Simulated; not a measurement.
**Cu$_{3}$Sn: densities and their changes**

Space group Pmmn; not relaxed (largest force 0.5 eV/Å); the calculation finds a residual pressure of about 5 GPa at this fixed cell.

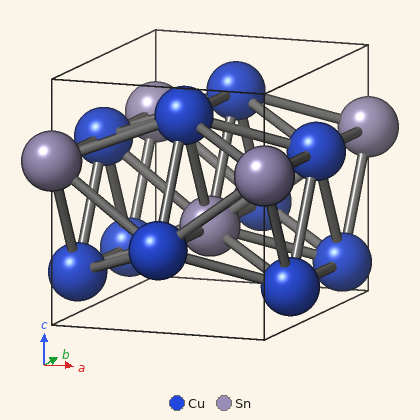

The conventional cell.

Input file:

```
crystal:
  lattice:
    - [4.32, 0.0, 0.0]
    - [0.0, 5.49, 0.0]
    - [0.0, 0.0, 4.74]
  atoms:
    - { symbol: Cu, position: [0.5, 0.0, 0.333] }
    - { symbol: Cu, position: [0.0, 0.5, 0.667] }
    - { symbol: Cu, position: [0.0, 0.25, 0.167] }
    - { symbol: Cu, position: [0.0, 0.75, 0.167] }
    - { symbol: Cu, position: [0.5, 0.75, 0.833] }
    - { symbol: Cu, position: [0.5, 0.25, 0.833] }
    - { symbol: Sn, position: [0.0, 0.0, 0.667] }
    - { symbol: Sn, position: [0.5, 0.5, 0.333] }
basis:
  ecutwfc: 500
  fft_grid_basis: typed
kpoints:
  mp_grid: { grid: [8, 6, 8] }
hamiltonian:
  xc: pbe
  pseudopotentials: { kind: paw }
scf:
  occupations: { method: gaussian, width: 0.05 }
output:
  forces: true
  stress: true
  eigenvalues: true
  bader: true
  write_density: true
  volumetric_format: npy
  elf: true
```

Command:

```sh
dft run input.yaml --threads 2 --pin off --max-ram 4096MiB --backend cpu --events-out ev --progress --plain --runs-dir out
```

The picture shows the conventional cell (a = 4.32 Å, b = 5.49 Å, c = 4.74 Å, α = 90.00°, β = 90.00°, γ = 90.00°).

All numbers below come from DFT PBE, scalar-relativistic, plane waves, PAW.

Core electrons are frozen (PAW), so the maps are meaningful between the atoms, not at the nuclei.

Part 1: Bonding charge

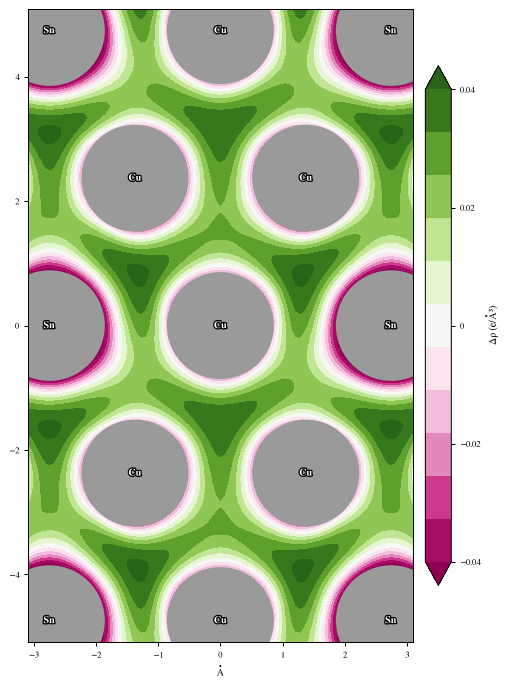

Deformation density (self-consistent density less superposed neutral spherical atoms): a map on the (100) plane of the conventional cell, with grey discs over the atomic cores. Cores are masked to 0.9 Å (Cu) and 0.9 Å (Sn).

> Describe the bonding charge.

Cu–Cu (2.68 Å): Δρ is +0.04 e/Å³ at the midpoint. Cu–Sn (2.68 Å): Δρ is +0.03 e/Å³ at the midpoint. Over the whole cell, outside the masked cores, the largest gain, 0.04 e/Å³, lies 1.6 Å from a copper nucleus and 1.8 Å from a tin one, and the largest loss lies at the edge of the masked core of Sn. The rearranged charge, half the integral of |Δρ|, is about 0.23 e an atom.

Part 2: States by energy

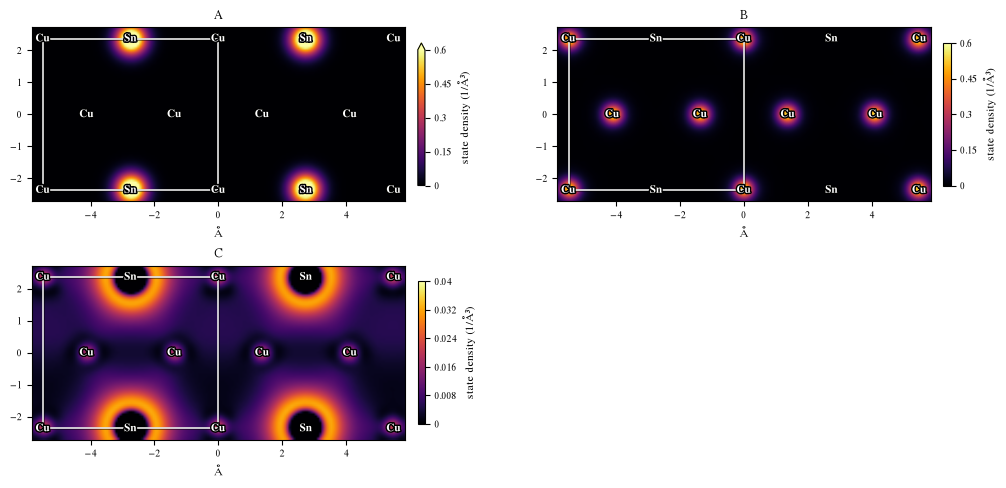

Cu$_{3}$Sn: densities of the states in three energy windows, on the (100) plane of the conventional cell.

> The windows, about the Fermi level, are −21.67 to −21.56 eV, −11.6 to −8.1 eV and −5.0 to −2.5 eV. Which panel shows which?

Panel A: −21.67 to −21.56 eV, a separate group of bands (semicore or deep states), mainly Sn 4d (over 95 %).
Panel B: −5.0 to −2.5 eV, the middle third of the occupied valence band, mainly Cu 3d (95 %).
Panel C: −11.6 to −8.1 eV, a separate group of bands, mainly Sn 5s (55 %) and Cu 4s (30 %).
The characters are Löwdin shares on a minimal set of atomic orbitals.

Part 3: Moving an atom

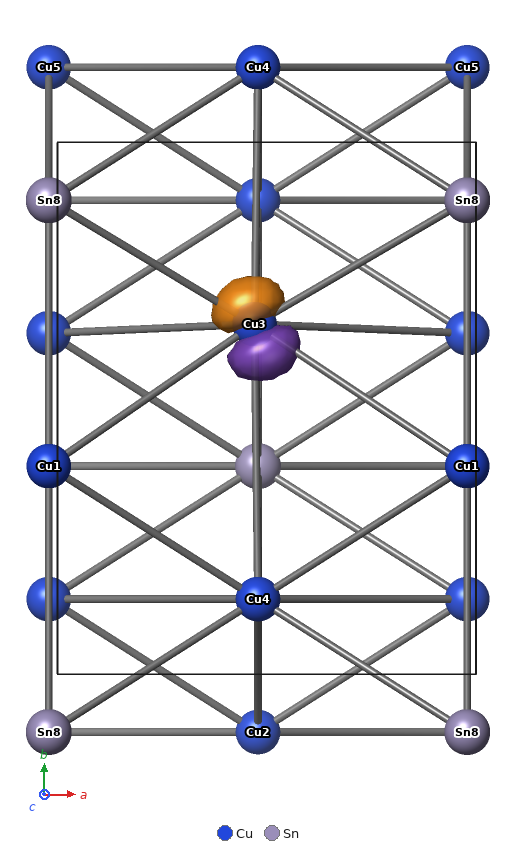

Cu$_{3}$Sn: one atom of the 8-atom cell (and its periodic copies) was moved a little. Density after less density before, orange at +4 and purple at −4 e/Å³, seen along the c axis; cell a = 4.32 Å, b = 5.49 Å, c = 4.74 Å, α = 90.00°, β = 90.00°, γ = 90.00°. The lobes lie largely inside the PAW sphere, where the density is a smoothed one.

Not relaxed before the move (largest force component 0.5 eV/Å).

> Which atom moved, and which way?

Cu3 moved towards the orange lobe, upwards in the picture. In the run the shift was 0.10 Å along [−1 2 0] in the axes of the cell drawn.

> What restoring force does the calculation give for this move?

The force on it changes by 0.42 eV/Å along the move, against it: a stiffness of about 4.2 eV/Å² for this sublattice shift.

Part 4: Change of volume

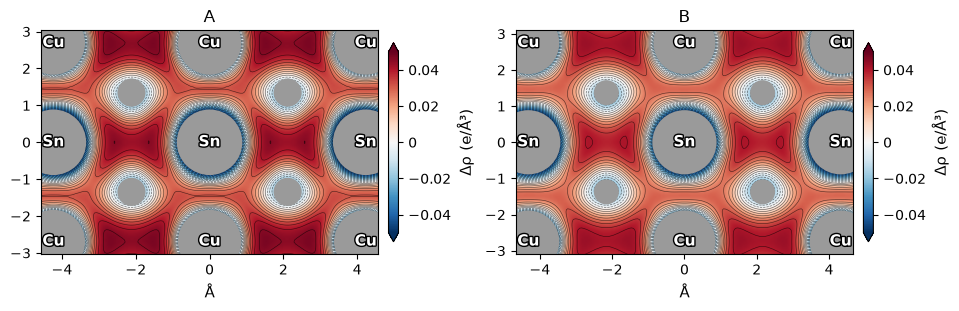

Cu$_{3}$Sn: deformation density on the (001) plane of the conventional cell at two volumes, with the same fractional coordinates and one colour scale. Grey discs cover the cores. Panel A has 94 % of the volume of panel B.

> What changes between the database cell and the scaled one?

From B to A, Cu–Sn goes from 2.68 to 2.62 Å, and Δρ at its midpoint from +0.03 to +0.04 e/Å³.
- The pressure is 5 GPa in B and 14 GPa in A.
- The rearranged charge is 0.23 e an atom in B and 0.24 e in A.
- The scaled cell isn't relaxed: forces reach 0.6 eV/Å.

Part 5: Taking out a sublattice

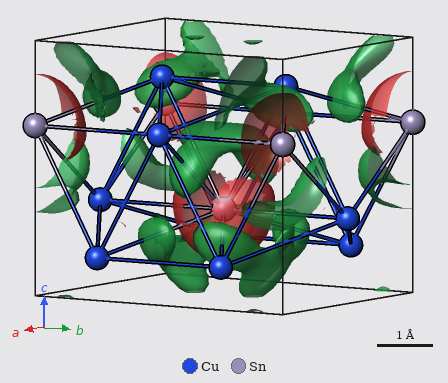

Density of the crystal less the densities of its Cu sublattice and of the rest (Sn), each computed alone with the atoms in place (the rest without spin, the Cu sublattice with): green surfaces at +0.03 and red ones at −0.03 e/Å³, in the conventional cell seen at an oblique angle (the regions close to the nuclei are left out). Cores are masked to 0.9 Å (Cu) and 0.9 Å (Sn).

> What does the difference density show?

Over the whole cell, outside the masked cores, the largest gain, 0.05 e/Å³, lies 1.2 Å from a copper nucleus and 1.5 Å from a tin one, and the largest loss lies at the edge of the masked core of Sn. About 0.2 e is rearranged for each Cu atom. By Bader's partition Cu carries −0.09 e, so little net charge passes. Among metals such charges hang on how the charge between the atoms is shared out.

> What is E(crystal) − E(Cu sublattice) − E(rest) for each Cu atom?

E(crystal) − E(Cu sublattice) − E(rest) is −0.9 eV for each Cu atom (negative: bound). The references are the frozen sublattices, not the elements, so this isn't a formation energy. A moment in a sublattice run without spin would make it less negative.

Part 6: Putting it together

The two pressures give a mean stiffness −ΔP/Δln V of about 156 GPa over this range, with the atoms held at their fractional positions.

Run times: 65 s (base cell), 40 s (state densities), 120 s (moved atom), 67 s (scaled cell), 11 s (the rest) and 110 s (sublattice Cu), on 2 threads of Intel(R) Xeon(R) Platinum 8375C CPU @ 2.90GHz (Ice Lake), on a shared host.
